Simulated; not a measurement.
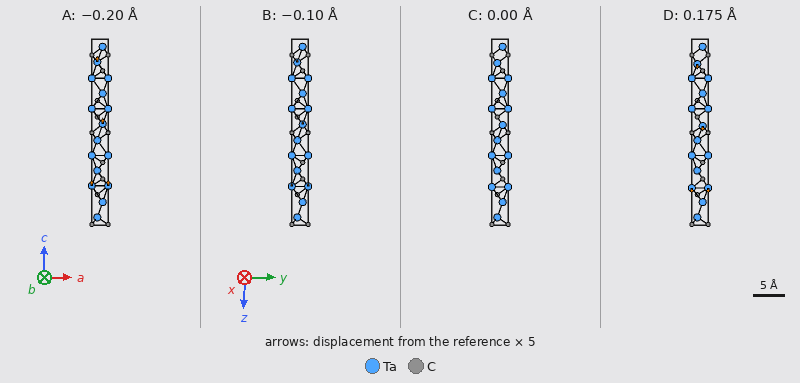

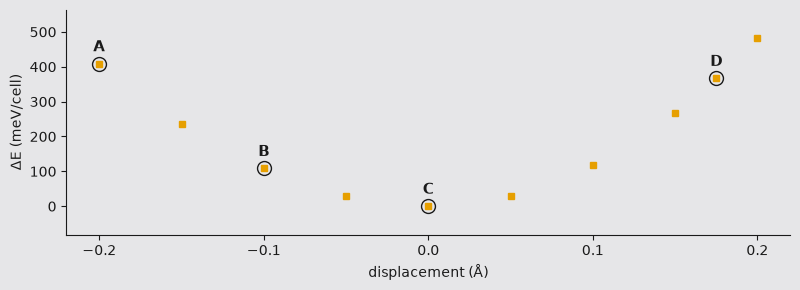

Energy scan for a crystal of Ta4C3 (R3m), in which a Ta atom (one in each cell of 7 atoms) is moved along Cartesian [0 0 1], all else fixed. The lettered frames are marked on the plot. A ball-and-stick model of the conventional cell (3 times the calculation's cell), seen along the b axis. Orange arrows: displacements from the reference. Lengths and directions refer to the drawn axes.

Level of theory: DFT PBEsol, scalar-relativistic, plane waves, PAW. (plane-wave cutoff 420 eV; k-point mesh 12 × 12 × 12; occupations gaussian; smearing width 0.15 eV; no spin polarisation). Energies (free energies at the smearing named) are counted from the relaxed crystal.

Read off the main features of the energy profile.

Answer. Of the computed points the lowest is at the displacement 0.00 Å, 0 meV/cell. At the ends of the scan the energy is 409 meV/cell (−0.20 Å) and 482 meV/cell (0.20 Å). A fit over the points gives a curvature at zero of about 23 eV/Å². The well is lopsided: at ±0.200 Å the energy is 1.2 times higher on the positive side. At the highest point the shortest interatomic distance is 2.08 Å, against 2.14 Å in the reference. The distortion keeps the space group R3m.

Run times: 10 of the runs behind this (PBEsol single point; inputs of 7 atoms) took 49 to 54 s of wall time each (median 52 s), on 2 threads of Intel Xeon at 2.5 GHz (Skylake/Cascade Lake). Launch command: `dft run input.yaml --threads 2 --pin off --max-ram 5120MiB --backend cpu --events-out ev --progress --plain --runs-dir out`. The hosts were shared, and the program was a development build.
